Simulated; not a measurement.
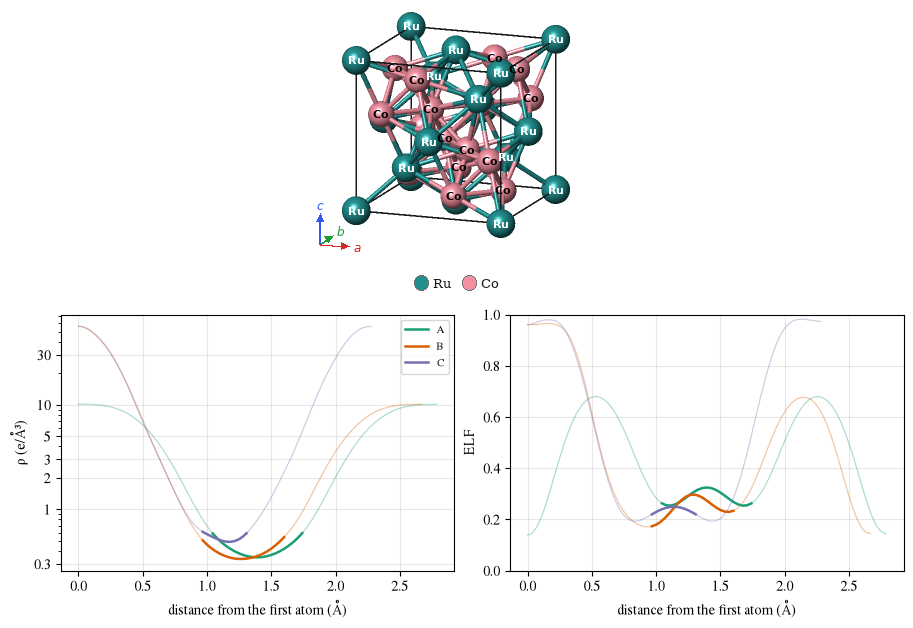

The picture shows: Co2Ru. Valence pseudo-density and electron localisation function along straight lines between neighbouring atoms. Thin, pale parts lie inside the atomic spheres. The structure is drawn too.

Space group Fd-3m; spin-polarised.

Level of theory: DFT PBEsol, scalar-relativistic, plane waves, PAW.

Core electrons are frozen (PAW), and the valence fields are smoothed inside the atomic spheres.

```
Ru Co
1.0
     6.43332    0.00000    0.00000
     0.00000    6.43332    0.00000
     0.00000    0.00000    6.43332
Ru Co
8 16
Cartesian
  0.0000 0.0000 0.0000
  3.2167 3.2167 0.0000
  3.2167 0.0000 3.2167
  0.0000 3.2167 3.2167
  1.6083 1.6083 1.6083
  4.8250 4.8250 1.6083
  4.8250 1.6083 4.8250
  1.6083 4.8250 4.8250
  4.0208 0.8042 0.8042
  0.8042 4.0208 0.8042
  0.8042 0.8042 4.0208
  4.0208 4.0208 4.0208
  4.0208 2.4125 2.4125
  0.8042 5.6292 2.4125
  0.8042 2.4125 5.6292
  4.0208 5.6292 5.6292
  5.6292 2.4125 0.8042
  2.4125 5.6292 0.8042
  2.4125 2.4125 4.0208
  5.6292 5.6292 4.0208
  5.6292 0.8042 2.4125
  2.4125 4.0208 2.4125
  2.4125 0.8042 5.6292
  5.6292 4.0208 5.6292
```

Which curve belongs to which contact (Co–Co, Co–Ru and Ru–Ru)? The first atom named is at distance zero.

Curve A: Ru–Ru (2.79 Å): ρ at the midpoint is about 0.35 e/Å³; the ELF is about 0.30 at the midpoint: no shared electron pair shows on this line. Curve B: Co–Ru (2.67 Å): the density is about 0.34 e/Å³ at the midpoint; the ELF is about 0.30 at the midpoint (no shared electron pair shows on this line). Curve C: Co–Co (2.27 Å): ρ is about 0.49 e/Å³ halfway; the ELF is about 0.25 at the midpoint: no localised pair shows between them.

Timing: the PBEsol cell relaxation behind this (6 atoms in its input) took 71 s of wall time on 2 threads of Intel Xeon Platinum 8259CL (Skylake/Cascade Lake), with a peak memory of 0.66 GiB. The command was `dft run input.yaml --threads 2 --pin off --max-ram 5120MiB --backend cpu --events-out ev --progress --plain --runs-dir out`. The host was shared, and the program was a development build.
